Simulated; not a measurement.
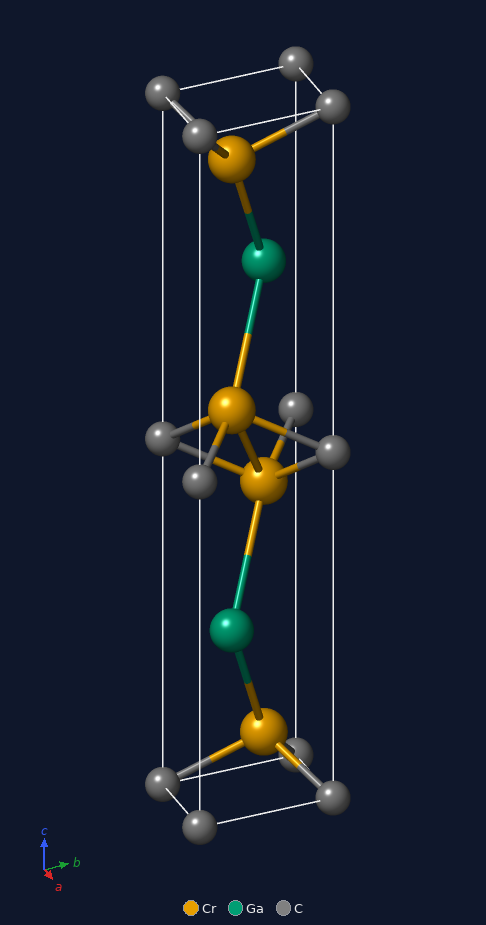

Structure drawing (ball-and-stick), viewed slightly off an axis. Thin lines show the conventional unit cell, with boundary atoms drawn in all their periodic places.

Lattice: a = 2.86 Å, b = 2.86 Å, c = 11.39 Å, α = 90.00°, β = 90.00°, γ = 120.00°.

Question: What is the formula unit?

Answer: Cr₂GaC. The cell holds 4 Cr, 2 Ga, 2 C, counting shared atoms by their share.

Question: What is the Hermann-Mauguin symbol of the space group?

Answer: P6_3/mmc (No. 194), with Cr on 4f, Ga on 2d and C on 2a.

Question: How do the bonded atoms link up through the crystal?

Answer: The bonds build a three-dimensional framework.

The initial geometry was a structure listed in the Materials Project. The cell was then strained or its atoms displaced on purpose. The program was used for an electronic-structure calculation on it.

At this level of theory the cell isn't at rest (compressed, at 57 GPa and force components up to 6.9 eV/Å), so its distances can differ from those at equilibrium, the more so the softer the solid.

Timing: the PBE single point behind this (8 atoms in its input) took 41 s (wall time) on one thread of Intel Xeon at 2.5 GHz (Skylake/Cascade Lake), with a peak memory of 0.51 GiB. The host was shared, so the time is rough. The program was a development build.
